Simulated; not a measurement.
# Calculations on SnO$_{2}$

**1. Relaxation**

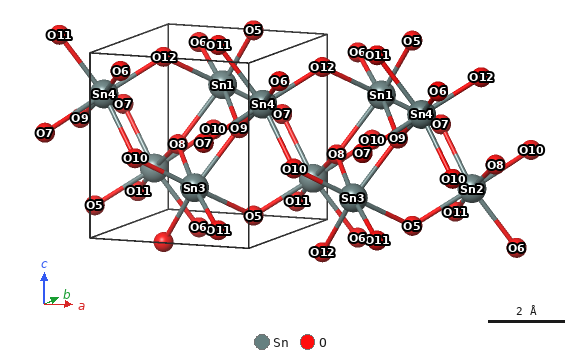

Starting structure of solid SnO2 (set up in Pbcn). Style: ball-and-stick. Shown: the cell of the calculation, repeated 2 × 1 × 1 with one cell outlined, slightly off an axis.

Case: volume × 0.88, shape and atoms relaxed.

Computed with DFT LDA, scalar-relativistic, plane waves, PAW.

Input
```yaml
crystal:
  lattice:
    - [4.5717063306, 0.0, 0.0]
    - [0.0, 5.3901852449, 0.0]
    - [0.0, 0.0, 4.9783921466]
  atoms:
    - { symbol: Sn, position: [0.5, 0.6789475282, 0.75] }
    - { symbol: Sn, position: [0.0, 0.8210524718, 0.25] }
    - { symbol: Sn, position: [0.5, 0.3210524718, 0.25] }
    - { symbol: Sn, position: [0.0, 0.1789475282, 0.75] }
    - { symbol: O, position: [0.7379903265, 0.59178097, 0.0702101003] }
    - { symbol: O, position: [0.2379903265, 0.90821903, 0.9297898997] }
    - { symbol: O, position: [0.7620096735, 0.90821903, 0.5702101003] }
    - { symbol: O, position: [0.2620096735, 0.59178097, 0.4297898997] }
    - { symbol: O, position: [0.7379903265, 0.40821903, 0.5702101003] }
    - { symbol: O, position: [0.2379903265, 0.09178097, 0.4297898997] }
    - { symbol: O, position: [0.7620096735, 0.09178097, 0.0702101003] }
    - { symbol: O, position: [0.2620096735, 0.40821903, 0.9297898997] }
basis:
  ecutwfc: 420
kpoints:
  mp_grid: { grid: [6, 6, 6] }
hamiltonian:
  xc: lda
scf:
  occupations: { method: gaussian, width: 0.02 }
output:
  forces: true
  stress: true
  eigenvalues: true
relax:
  adjacent_minimum: "off"
  f_tol: 0.01
  max_steps: 30
  cell: { stress_tol: 0.1, fix: [volume] }
```

Launched with:
```bash
dft run input.yaml --threads 2 --pin off --max-ram 5120MiB --backend cpu --events-out ev --progress --plain --runs-dir out
```

**What does the optimiser find from here?**

After 6 accepted moves (8 points after the start) the energy has fallen by 3.0 meV per atom. Largest force component: 0.11 eV/Å at the start, 0.00096 eV/Å at the end. The pressure goes from 33.29 to 30.17 GPa. At 2 points the geometry stayed and the basis and grid were re-selected for the new cell (energy shift of 0.2 meV per atom at most each time). The largest moves relative to the cell, 0.056 Å, are those of 8 atoms (O5, O6, O7, O8 and others). O8 goes along [−1 −3 2]. By element the largest moves are O 0.056 Å, Sn 0.051 Å. The drawn cell changes at constant volume: a 4.572 → 4.643 Å (+1.6 %), b 5.390 → 5.324 Å (−1.2 %), c 4.978 → 4.962 Å (−0.3 %). Near-neighbour distances that change, for instance: Sn1–O12 2.028 → 2.046 Å, Sn1–O5 1.986 → 1.997 Å, Sn1–O6 1.940 → 1.945 Å. Bond angles that change, for instance: O10–Sn4–O11 152.6° → 147.4°, O6–Sn4–O10 83.7° → 81.3°, O6–Sn4–O7 88.0° → 90.0°. The space group stays Pbcn (No. 60).

After the run, drawn alike:

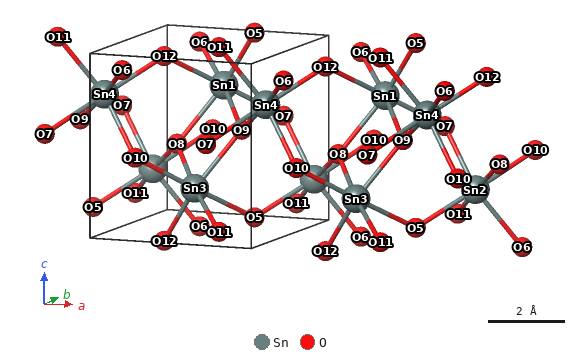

**2. Relaxation**

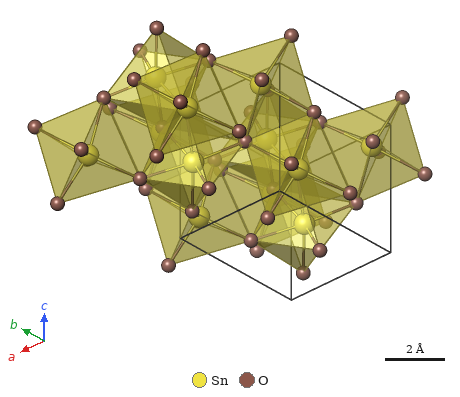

This is the input geometry for a relaxation of solid SnO2 (set up in Pbcn). A polyhedral model of the cell of the calculation, repeated 1 × 2 × 1 with one cell outlined, seen from a free direction.

Case: volume × 0.94, shape and atoms relaxed.

These are results of DFT LDA, scalar-relativistic, plane waves, PAW, not measurements.

The input:
```yaml
crystal:
  lattice:
    - [4.6143652059, 0.0, 0.0]
    - [0.0, 5.5684589036, 0.0]
    - [0.0, 0.0, 5.099989918]
  atoms:
    - { symbol: Sn, position: [0.5, 0.6697997104, 0.75] }
    - { symbol: Sn, position: [0.0, 0.8302002896, 0.25] }
    - { symbol: Sn, position: [0.5, 0.3302002896, 0.25] }
    - { symbol: Sn, position: [0.0, 0.1697997104, 0.75] }
    - { symbol: O, position: [0.7332951563, 0.6016056144, 0.0760185019] }
    - { symbol: O, position: [0.2332951563, 0.8983943856, 0.9239814981] }
    - { symbol: O, position: [0.7667048437, 0.8983943856, 0.5760185019] }
    - { symbol: O, position: [0.2667048437, 0.6016056144, 0.4239814981] }
    - { symbol: O, position: [0.7332951563, 0.3983943856, 0.5760185019] }
    - { symbol: O, position: [0.2332951563, 0.1016056144, 0.4239814981] }
    - { symbol: O, position: [0.7667048437, 0.1016056144, 0.0760185019] }
    - { symbol: O, position: [0.2667048437, 0.3983943856, 0.9239814981] }
basis:
  ecutwfc: 420
kpoints:
  mp_grid: { grid: [6, 6, 6] }
hamiltonian:
  xc: lda
scf:
  occupations: { method: gaussian, width: 0.02 }
output:
  forces: true
  stress: true
  eigenvalues: true
relax:
  adjacent_minimum: "off"
  f_tol: 0.01
  max_steps: 30
  cell: { stress_tol: 0.1, fix: [volume] }
```

Command:
```bash
dft run input.yaml --threads 2 --pin off --max-ram 5120MiB --backend cpu --events-out ev --progress --plain --runs-dir out
```

### What does the optimiser find from here?

The largest moves relative to the cell, 0.028 Å, are those of 8 atoms (O5, O6, O7, O8 and others). O11 goes along [−1 −2 −1]. Largest moves by element: O 0.028 Å, Sn 0.020 Å. The drawn cell changes at constant volume: a 4.614 → 4.635 Å (+0.4 %), b 5.568 → 5.547 Å (−0.4 %), c 5.100 → 5.097 Å (0.0 %). Near-neighbour distances that change, for instance: Sn1–O12 2.057 → 2.063 Å, Sn1–O5 2.017 → 2.023 Å. Among the angles between lasting bonds that change: O10–Sn4–O11 158.3° → 156.0°. The space group stays Pbcn (No. 60). After 4 accepted moves (7 points after the start) the energy has fallen by 1.1 meV per atom. The largest force component goes from 0.11 to 0.00073 eV/Å. The pressure goes from 14.78 to 13.66 GPa. The line search rejected the trial step at point 3 of the run, counted from 0. The SCF was repeated twice at an unchanged geometry on a basis and grid sized afresh for the cell, which shifted the energy by less than 0.05 meV per atom at most. Cost: 2.3 min on 2 threads of Arm Neoverse V1, with other jobs on the host, peak memory 0.67 GiB.

History of the run:

```json
{"step": "0", "E − E(0), meV/atom": "0.00", "largest force component, eV/Å": "0.1100", "pressure, GPa": "14.78", "note": ""}
{"step": "1", "E − E(0), meV/atom": "-0.86", "largest force component, eV/Å": "0.0425", "pressure, GPa": "14.12", "note": ""}
{"step": "2", "E − E(0), meV/atom": "-1.07", "largest force component, eV/Å": "0.0338", "pressure, GPa": "13.74", "note": ""}
{"step": "3", "E − E(0), meV/atom": "-1.02", "largest force component, eV/Å": "0.0683", "pressure, GPa": "13.63", "note": "rejected"}
{"step": "4", "E − E(0), meV/atom": "-1.11", "largest force component, eV/Å": "0.0047", "pressure, GPa": "13.67", "note": ""}
{"step": "5", "E − E(0), meV/atom": "-1.14", "largest force component, eV/Å": "0.0047", "pressure, GPa": "13.68", "note": "same geometry, new basis"}
{"step": "6", "E − E(0), meV/atom": "-1.14", "largest force component, eV/Å": "0.0007", "pressure, GPa": "13.66", "note": ""}
{"step": "7", "E − E(0), meV/atom": "-1.14", "largest force component, eV/Å": "0.0007", "pressure, GPa": "13.66", "note": "same geometry, new basis"}
```

**3. A change**

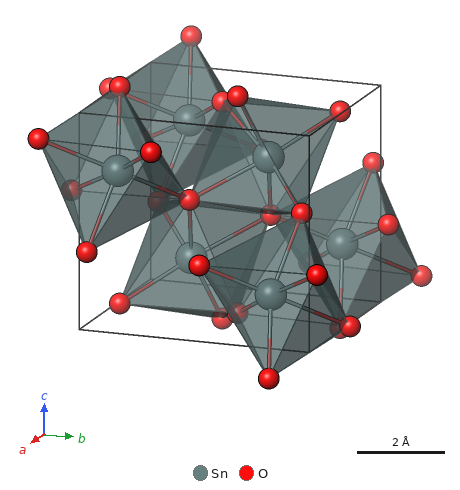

Reference structure: a crystal of SnO2 (set up in Pbcn). A polyhedral model of the cell of the calculation, seen slightly off an axis.

Computed with DFT LDA, scalar-relativistic, plane waves, PAW. (plane-wave cutoff 420 eV; k-point mesh 6 × 6 × 6; occupations gaussian; smearing width 0.02 eV; no spin polarisation)

Change: The volume is changed by −3.0 %. The cell's shape and the atoms are relaxed at that volume.

> Predict the response.

The volume changes by −3.0 %, with a 4.703 → 4.663 Å (−0.9 %), b 5.695 → 5.627 Å (−1.2 %), c 5.204 → 5.154 Å (−1.0 %). The largest moves relative to the cell, 0.023 Å, are those of O atoms. Largest moves by element: O 0.023 Å, Sn 0.014 Å. Near-neighbour distances before and after: O–Sn 2.022 → 2.001 Å, O–Sn 2.095 → 2.078 Å, O–Sn 2.053 → 2.038 Å. The space group stays Pbcn (No. 60). The energy rises by 6.7 meV per atom. Pressure: 0.0 GPa before, 6.4 GPa after.
